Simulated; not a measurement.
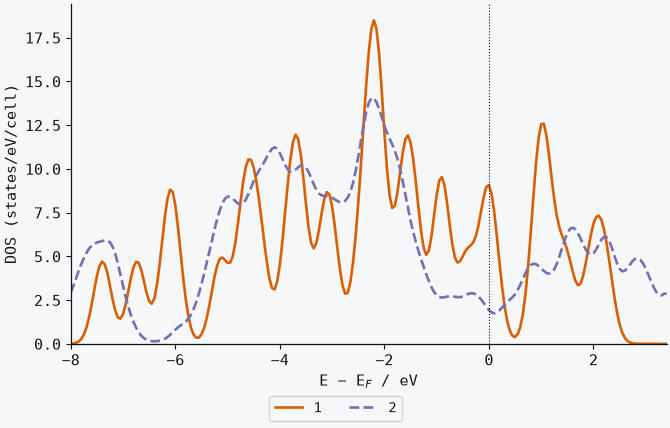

Densities of states of two runs on CaB$_{2}$Rh$_{2}$, space group Fddd, 10 atoms in the cell, each from its own Fermi level, built from the levels of each run's k mesh with Gaussians 0.4 eV wide, which blur the band edges.

Base run: DFT with PBE, PAW plane waves, no spin polarisation, 4×4×4 k mesh, 420 eV cutoff, Fermi-Dirac smearing of 0.1 eV.

The second run changes scf.convergence.dr2_threshold from the default to 1e-09, kpoints.mp_grid.grid from [4, 4, 4] to [1, 1, 1] and scf.mixing.preconditioner from the default to resta.

### Which curve is the changed run?

Curve 1. The base run has no gap on its mesh; the changed run has a gap of 0.11 eV on its mesh. The coarser mesh has fewer levels, so its curve breaks up into taller, sparser peaks. The free energy rises by 619 meV an atom. The changed setting is too loose to trust, so the base run is the one to use.

Of two timed runs behind this (inputs of 10 atoms), the shorter took 1.3 s of wall time and the longer 10 s, on one thread of Arm Neoverse V2. The hosts were shared with other jobs. The program was a development build.
